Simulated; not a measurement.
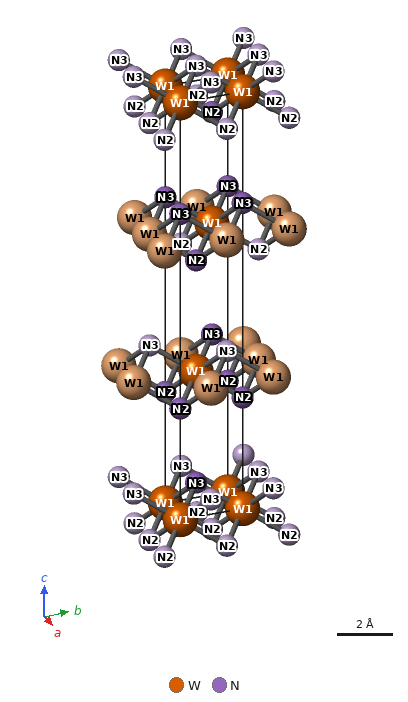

The structure (ball-and-stick view of the cell 3 times as large as that of the calculation, set on its symmetry axes, seen slightly off an axis; neighbours outside the cell are drawn fainter; atoms are numbered from 1 in the order of the input). Near neighbours in the crystal (not all of them lie inside the picture): W has 6 N at 2.01 Å; N has 3 W at 2.01 Å.

**WN₂: a changed input and its effect**

System: WN₂ (R-3m, 3 atoms in the cell).
Method of run 1: DFT PBEsol, scalar-relativistic, plane waves, PAW, no spin polarisation.

The structure derives from an entry of the Crystallography Open Database. Text and figures count atoms from 1; the logs count them from 0 in places.

**Input, run 1**
```yaml
crystal:
  lattice:
    - [1.4957661071, 0.8635809646, 5.1822128143]
    - [-1.4957661071, 0.8635809646, 5.1822128143]
    - [0.0, -1.7271619291, 5.1822128143]
  atoms:
    - { symbol: W, position: [0.0, 0.0, 0.0] }
    - { symbol: "N", position: [0.266605479, 0.266605479, 0.266605479] }
    - { symbol: "N", position: [0.733394521, 0.733394521, 0.733394521] }
basis:
  ecutwfc: 420
kpoints:
  mp_grid: { grid: [12, 12, 12] }
hamiltonian:
  xc: pbesol
scf:
  occupations: { method: gaussian, width: 0.03 }
output:
  forces: true
  stress: true
  eigenvalues: true
```

Command:
```bash
dft run input.yaml --threads 1 --pin off --max-ram 2560MiB --backend cpu --events-out ev --progress --plain --runs-dir out
```

Hardware: 1 thread of Arm Neoverse V1, 24 GiB of memory available, shared host.

**Output, shortened to warnings, some set-up lines, iterations and results (run 1)**
```
Basis set: ecut = 420 eV, 773 PW (Γ), FFT grids on a1−a3, a2−a3, a3, exchange–correlation on 40×40×80 points (8 copies of the dense FFT grid, shifted against one another)
Symmetry: 12 space group operations
k-points: 189 of 1728
Initial density: superposition of atomic densities (neutral atoms: chi_scale 0, normalization atom), corrected by the library's trained network
[...]
SCF iter   1: F=—  HF=-11013.415817 eV  |F-HF|=—  |Δ(HF+E_count)|=         —  Δρ=1.69e-2  dr2=9.55e-2  ethr=1.77e-3  ⟨swp⟩=6.2  Hψ=17450  notcnv=0
SCF iter   2: F=—  HF=-11013.409858 eV  |F-HF|=—  |Δ(HF+E_count)|=   5.96e-3  Δρ=1.29e-2  dr2=8.83e-2  ethr=3.98e-4  ⟨swp⟩=2.2  Hψ=6556  notcnv=0
SCF iter   3: F=—  HF=-11013.394780 eV  |F-HF|=—  |Δ(HF+E_count)|=   1.51e-2  Δρ=4.80e-3  dr2=8.19e-3  ethr=3.68e-4  ⟨swp⟩=2.0  Hψ=4944  notcnv=0
SCF iter   4: F=—  HF=-11013.393687 eV  |F-HF|=—  |Δ(HF+E_count)|=   1.09e-3  Δρ=1.55e-3  dr2=4.28e-4  ethr=3.41e-5  ⟨swp⟩=2.2  Hψ=4702  notcnv=0
SCF iter   5: F=—  HF=-11013.393733 eV  |F-HF|=—  |Δ(HF+E_count)|=   4.60e-5  Δρ=2.75e-4  dr2=9.58e-6  ethr=1.78e-6  ⟨swp⟩=2.0  Hψ=4228  notcnv=0
SCF iter   6: F=—  HF=-11013.393748 eV  |F-HF|=—  |Δ(HF+E_count)|=   1.49e-5  Δρ=3.27e-5  dr2=2.09e-7  ethr=3.99e-8  ⟨swp⟩=2.1  Hψ=4625  notcnv=0
SCF iter   7: F=-11013.393749 eV  HF=-11013.393749 eV  |F-HF|=6.94e-9  |Δ(HF+E_count)|=   4.91e-7  Δρ=3.78e-6  dr2=3.49e-9  ethr=4.17e-10  ⟨swp⟩=7.9  Hψ=15917  notcnv=0
SCF 1 converged in 7 iterations: F = -11013.393749 eV  dr2 = 3.49e-9
SCF converged after 7 iterations
Free energy (F): -11013.393749 eV
Harris-Foulkes:  -11013.393749 eV  (|F-HF|=6.94e-9)
Internal energy: -11013.393749 eV  (E = F + TS)
E sigma→0 (E₀):  -11013.393749 eV
Fermi energy:    9.863393 eV
--- Per-component energies (eV) ---
  E_band       = -251.240077
  E_kinetic    = 707.070217
  E_local      = -2096.706579  (includes V_loc(G=0)·N_el)
  E_nonlocal   = 92.626275
  E_hartree    = 798.687391
  E_xc         = -382.472016
  E_vxc        = -388.089960  (∫ρ·V_xc dr)
  E_paw        = -8679.413699  (= ΣΔE_a)
  E_vpaw       = -163.516586  (= ΣTr[D̂ρ^β])
  E_aug_tail   = 0.000086  (compensation charges beyond the density's cutoff)
  E_ewald      = -1453.463415
  E_core_change = 0.277990  (= ΣΔE_core)
  E_smearing   = -0.000000  (= −TS)
  E_closure    = 0.000000  (closes the sum)
  Σ components = -11013.393749   (vs F -11013.393749, Δ=0.00e0)
--- Forces (eV/Å), atoms counted from 1 ---
  atom   1  W      0.00000000     0.00000000    -0.00000000
  atom   2  N      0.00000000    -0.00000000    -0.00111187
  atom   3  N      0.00000000     0.00000000     0.00111187
  max |Σ_I F_I| component: 1.85e-17 eV/Å
--- Stress (GPa, compression-positive) ---
        0.008102       0.000000       0.000000
        0.000000       0.008102      -0.000000
        0.000000      -0.000000      -0.034505
  P = ⅓ Tr σ = -0.0061 GPa (-0.061 kbar)
```

The input of run 2 differs as follows (lines with − go, lines with + come):
```diff
-  mp_grid: { grid: [12, 12, 12] }
+  mp_grid: { grid: [12, 11, 13] }
+  max_iter: 75
```

How does run 2 compare with run 1?

The free energy of run 2 is 0.7 meV per atom lower, which comes mainly from the change of mesh; a solver setting shouldn't move a converged energy. The number of SCF iterations is the same. The irreducible k-points go from 189 to 859. On the same kind of shared host run 2 took about 4.4 times as long.

**Output, shortened to warnings, some set-up lines, iterations and results (run 2)**
```
Warning: crystal.symmetry: narrowed to the stabiliser of the k-point mesh — unitary ops 12 → 2; excluded 10 operations that carry a point of the 12×11×13 mesh (shift [0, 0, 0]) off the mesh (the run samples exactly the mesh kpoints.mp_grid names, as under crystal.symmetry.detect: false, and its converged state has the mesh's symmetry, not the crystal's; ε∞, the Born charges and the force …
Basis set: ecut = 420 eV, 773 PW (Γ), FFT grids on a1−a3, a2−a3, a3, exchange–correlation on 40×40×80 points (8 copies of the dense FFT grid, shifted against one another)
Symmetry: 2 space group operations
k-points: 859 of 1716
Initial density: superposition of atomic densities (neutral atoms: chi_scale 0, normalization atom), corrected by the library's trained network
[...]
SCF iter   1: F=—  HF=-11013.418709 eV  |F-HF|=—  |Δ(HF+E_count)|=         —  Δρ=1.74e-2  dr2=1.02e-1  ethr=1.77e-3  ⟨swp⟩=6.1  Hψ=79242  notcnv=0
SCF iter   2: F=—  HF=-11013.414619 eV  |F-HF|=—  |Δ(HF+E_count)|=   4.09e-3  Δρ=1.39e-2  dr2=1.04e-1  ethr=4.23e-4  ⟨swp⟩=2.2  Hψ=29838  notcnv=0
SCF iter   3: F=—  HF=-11013.396736 eV  |F-HF|=—  |Δ(HF+E_count)|=   1.79e-2  Δρ=4.85e-3  dr2=8.00e-3  ethr=4.23e-4  ⟨swp⟩=2.0  Hψ=22396  notcnv=0
SCF iter   4: F=—  HF=-11013.395705 eV  |F-HF|=—  |Δ(HF+E_count)|=   1.03e-3  Δρ=1.54e-3  dr2=3.95e-4  ethr=3.33e-5  ⟨swp⟩=2.2  Hψ=21878  notcnv=0
SCF iter   5: F=—  HF=-11013.395758 eV  |F-HF|=—  |Δ(HF+E_count)|=   5.34e-5  Δρ=2.70e-4  dr2=9.01e-6  ethr=1.65e-6  ⟨swp⟩=2.1  Hψ=19488  notcnv=0
SCF iter   6: F=—  HF=-11013.395773 eV  |F-HF|=—  |Δ(HF+E_count)|=   1.44e-5  Δρ=3.20e-5  dr2=1.81e-7  ethr=3.75e-8  ⟨swp⟩=2.3  Hψ=21590  notcnv=0
SCF iter   7: F=-11013.395773 eV  HF=-11013.395773 eV  |F-HF|=7.23e-9  |Δ(HF+E_count)|=   4.76e-7  Δρ=3.69e-6  dr2=2.74e-9  ethr=4.17e-10  ⟨swp⟩=7.9  Hψ=71894  notcnv=0
SCF 1 converged in 7 iterations: F = -11013.395773 eV  dr2 = 2.74e-9
SCF converged after 7 iterations
Free energy (F): -11013.395773 eV
Harris-Foulkes:  -11013.395773 eV  (|F-HF|=7.23e-9)
Internal energy: -11013.395773 eV  (E = F + TS)
E sigma→0 (E₀):  -11013.395773 eV
Fermi energy:    9.872659 eV
--- Per-component energies (eV) ---
  E_band       = -251.213772
  E_kinetic    = 707.066443
  E_local      = -2096.744626  (includes V_loc(G=0)·N_el)
  E_nonlocal   = 92.638130
  E_hartree    = 798.717017
  E_xc         = -382.471285
  E_vxc        = -388.089002  (∫ρ·V_xc dr)
  E_paw        = -8679.416114  (= ΣΔE_a)
  E_vpaw       = -163.519980  (= ΣTr[D̂ρ^β])
  E_aug_tail   = 0.000086  (compensation charges beyond the density's cutoff)
  E_ewald      = -1453.463415
  E_core_change = 0.277990  (= ΣΔE_core)
  E_smearing   = -0.000000  (= −TS)
  E_closure    = -0.000000  (closes the sum)
  Σ components = -11013.395773   (vs F -11013.395773, Δ=0.00e0)
--- Forces (eV/Å), atoms counted from 1 ---
  atom   1  W      0.00000000     0.00000000     0.00000000
  atom   2  N     -0.00003887    -0.00009599    -0.00204314
  atom   3  N      0.00003887     0.00009599     0.00204314
  max |Σ_I F_I| component: 0.00e0 eV/Å
--- Stress (GPa, compression-positive) ---
        0.006632      -0.001064       0.000341
       -0.001064       0.009532       0.000770
        0.000341       0.000770      -0.024543
  P = ⅓ Tr σ = -0.0028 GPa (-0.028 kbar)
```

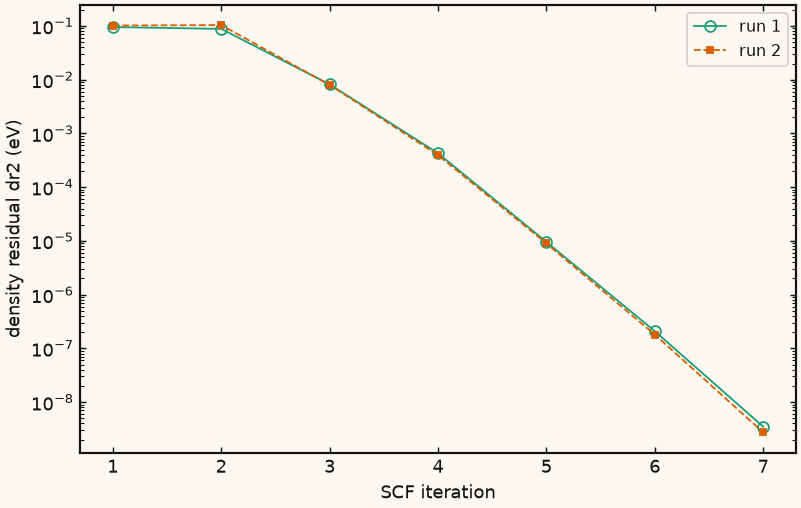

Convergence of the two runs: density residual dr2 against the SCF iteration. Run 1 takes 7 iterations in all, and run 2 takes 7.

**The two runs side by side**

| quantity | run 1 | run 2 |
| --- | --- | --- |
| outcome | converged | converged |
| free energy per atom (eV) | −3671.1312 | −3671.1319 |
| gap on the mesh (eV) | 0.23 | 0.22 |
| pressure (GPa) | −0.01 | 0.00 |
| largest force (eV/Å) | 0.001 | 0.002 |
| SCF iterations | 7 | 7 |
| irreducible k-points | 189 | 859 |
| plane waves at Γ | 773 | 773 |
| wall time (shared host) | 6.5 s | 29 s |

For run 1: Spin–orbit coupling is left out, which matters for W. For run 2: A setting was made wrong on purpose: a mesh that breaks the symmetry (`kpoints.mp_grid.grid`). It hardly changed the energy here: the run converged to that of the sound run within 1 meV per atom. Warnings: the k-point mesh lowers the symmetry that the run can use.
